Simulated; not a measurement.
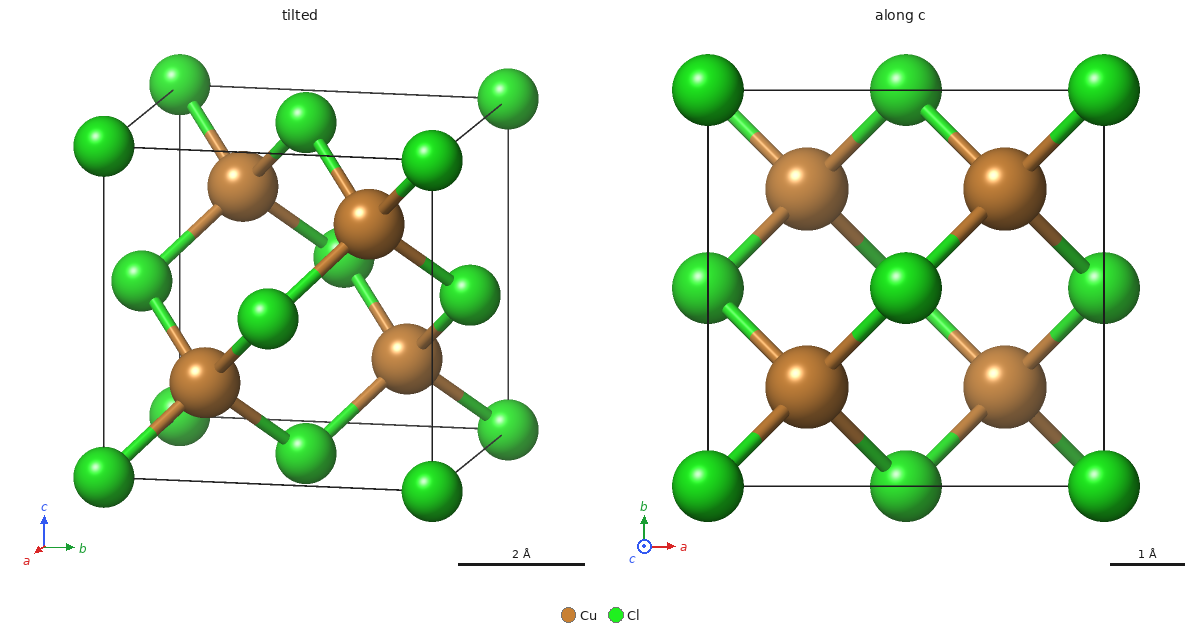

The image is a ball-and-stick drawing of a crystal, viewed slightly off an axis and along the c axis. The edges of the conventional unit cell are marked.

CuCl, space group F-43m (No. 216), a = 5.36 Å, b = 5.36 Å, c = 5.36 Å, α = 90.00°, β = 90.00°, γ = 90.00°.

Theory: DFT, r2SCAN, plane waves, PAW. Numerical settings: plane-wave cutoff 500 eV, k-points about 0.25 Å⁻¹ apart, no spin polarisation.

What is the electronic character?

A semiconductor at this level, with a gap of 0.97 eV, direct.

State the electronic part of the dielectric constant.

ε∞ averages 4.5.

The structure was taken from a structure listed in the Materials Project. Earlier steps of the study may have refined or changed the cell and positions. It was run through an electronic-structure code as a DFT input.

Cost: the run behind this (2 atoms in its input) took 81 s of wall time on 2 threads of AMD EPYC 7R13 (Zen 3), with a peak memory of 1.3 GiB. The host was shared, and the program was a development build.
